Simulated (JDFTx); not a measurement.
## A series of single points on BaSi₂

System: BaSi₂ (P-3m1, 3 atoms in the cell).
Method: Kohn-Sham DFT of a periodic cell, PBEsol, PseudoDojo-SR-PBEsol-0.4.1-standard, no spin polarisation (JDFTx 1.7.0 (patched build)).

The 7 runs differ only in the geometry, by an even scaling of the cell at fixed fractional positions. The structure derives from a Materials Project entry.

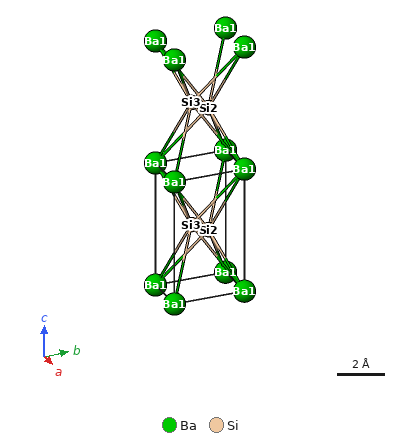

Figure 1. The structure of run 4 (ball-and-stick view of the cell of the calculation, repeated 1 × 1 × 2, seen slightly off an axis; atoms are numbered from 1 in the order of the input). An atom can appear more than once, as a periodic image.

## Input of run 4
```
lattice \
    7.6761153398    -3.8380576700     0.0000000000 \
    0.0000000000     6.6477108867     0.0000000000 \
    0.0000000000     0.0000000000    10.2217329064
coords-type Lattice
ion Ba     0.0000000000     0.0000000000     0.0000000000 1
ion Si     0.3333333333     0.6666666667     0.4357641500 1
ion Si     0.6666666667     0.3333333333     0.5642358500 1

ion-species pseudo/Ba.upf
ion-species pseudo/Si.upf
elec-cutoff 22 176
elec-ex-corr gga-PBEsol
kpoint-folding 8 8 5
elec-smearing Fermi 0.0018374661
elec-n-bands 15
electronic-SCF nIterations 100 energyDiffThreshold 1e-09
electronic-minimize nIterations 30 energyDiffThreshold 1e-7
forces-output-coords Cartesian

dump-name run.$VAR
dump End Ecomponents EigStats BandEigs Kpoints Forces Stress ElecDensity Dtot KEdensity
```

Command:
```bash
jdftx -c 1 -i BaSi2.in -o BaSi2.out
```

Run 6 differs from it as follows:
```diff
-    7.6761153398    -3.8380576700     0.0000000000 \
-    0.0000000000     6.6477108867     0.0000000000 \
-    0.0000000000     0.0000000000    10.2217329064
+    7.7771284413    -3.8885642208     0.0000000000 \
+    0.0000000000     6.7351907988     0.0000000000 \
+    0.0000000000     0.0000000000    10.3562448174
```

## Results, with one run withheld

| run | volume per atom (Å³) | free energy per atom, from the lowest run given (meV) | pressure (GPa) |
| --- | --- | --- | --- |
| 1 | 24.219 | 2.22 | 1.34 |
| 2 | 24.734 | 0.00 | 0.05 |
| 3 | 25.249 | 1.72 | −1.11 |
| 4 | 25.764 | 6.96 | −2.14 |
| 5 | 26.280 | 15.36 | −3.06 |
| 6 | 26.795 | ? | ? |
| 7 | 27.310 | 39.90 | −4.51 |

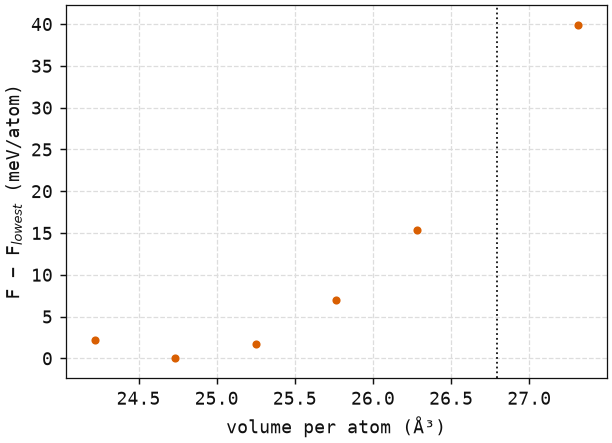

Figure 2. Free energy per atom of the runs given; the dotted line marks run 6.

Fit the runs given and predict run 6.

A cubic polynomial in V^(−2/3) (the Birch–Murnaghan form), fitted to the 6 runs given, misses them by at most 0.02 meV per atom. With x = V^(−2/3) − 0.11525 Å⁻², it reads F = 4.4909 − 3617.8 x + 7.1732e+05 x² + 3.3082e+06 x³ (meV per atom). At run 6 it gives 26.42 meV per atom, and the run itself gives 26.48. The slope of the fit gives a pressure −dF/dV of −3.84 GPa there, and the run prints −3.84 GPa. The fit has its minimum at 24.756 Å³ per atom, where V d²F/dV² gives 59.2 GPa. Cell shape and fractional positions are held, so this is the stiffness under even scaling; the relaxed bulk modulus wasn't computed.

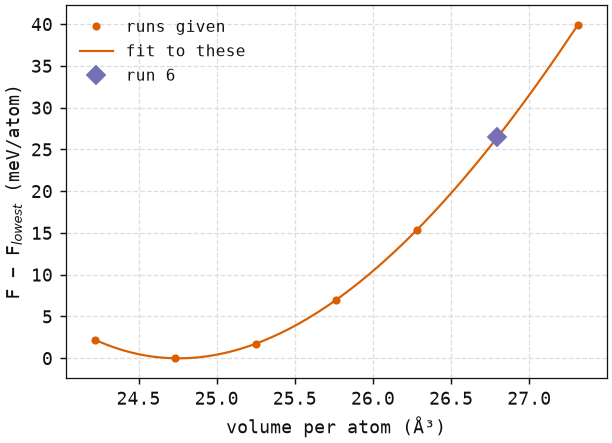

Figure 3. The fit and the withheld run.

## Some lines of the output (run 6)
```
[...]
unit cell volume = 542.465
     Etot =      -33.6999019998099456
        F =      -33.7001323909394443
	HOMO-LUMO gap: +0.002111
	Optical gap  : +0.022173 at state 12 ( [ +0.000000 +0.250000 -0.200000 ] spin 0 )
```

Timing: 7 timed runs behind this (PBEsol equation of state; inputs of 3 atoms) took 59 to 93 s of wall time each (median 87 s), on one thread of Intel Xeon Platinum 8375C (Ice Lake). The hosts were shared, so the times are rough.
